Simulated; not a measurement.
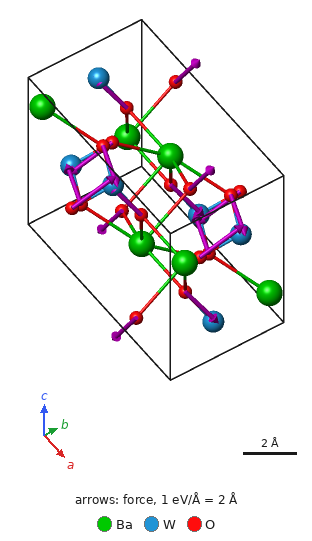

Starting geometry of solid BaWO$_{4}$ (built on the database structure type) with the computed forces as purple arrows. The picture is a ball-and-stick view of the conventional cell (2 times the calculation's cell), seen slightly off an axis. Lengths and directions refer to the drawn axes.

Method: DFT, PBE, plane waves, PAW. Settings: plane-wave cutoff 420 eV; k-point mesh 4 × 4 × 6; occupations fermi dirac; smearing width 0.02 eV; no spin polarisation; cell and atoms relaxed; force threshold 0.005 eV/Å.

### What follows when this structure is relaxed?

It isn't relaxed: the largest force vector, on O atoms, is 1.07 eV/Å. The final displacements follow the starting forces only in part (cosine between the two patterns 0.31). The largest moves relative to the cell, 0.12 Å, are those of O atoms. By element the largest moves are O 0.12 Å, W 0.05 Å, Ba 0.02 Å. The volume changes by −0.9 %, with a 8.123 → 8.046 Å (−0.9 %), b 12.732 → 12.865 Å (+1.0 %), c 5.708 → 5.689 Å (−0.3 %), β 134.6° → 135.0°. Some distances before and after: O–W 1.827 → 1.797 Å, Ba–O 2.803 → 2.776 Å, Ba–O 2.801 → 2.820 Å. Among the angles between lasting bonds that change: Ba–O–W 134.4° → 138.8°, Ba–O–W 135.9° → 138.7°, Ba–O–W 121.6° → 119.6°. The space group (tolerance 0.01 Å) goes from C2/c (No. 15) to I4_1/a (No. 88). The energy falls by 0.165 eV per cell of the calculation in 7 accepted moves (9 points after the start). The largest force component goes from 0.9 to 0.00016 eV/Å. Pressure: −4.29 GPa at the start and 0.00 GPa at the end. At 2 points the geometry stayed and the basis and grid were re-selected for the new cell (energy shift of 3.8 meV per cell of the calculation at most each time). The run took 87 s on 4 threads of Arm Neoverse V1 (shared host), peak memory 0.88 GiB.
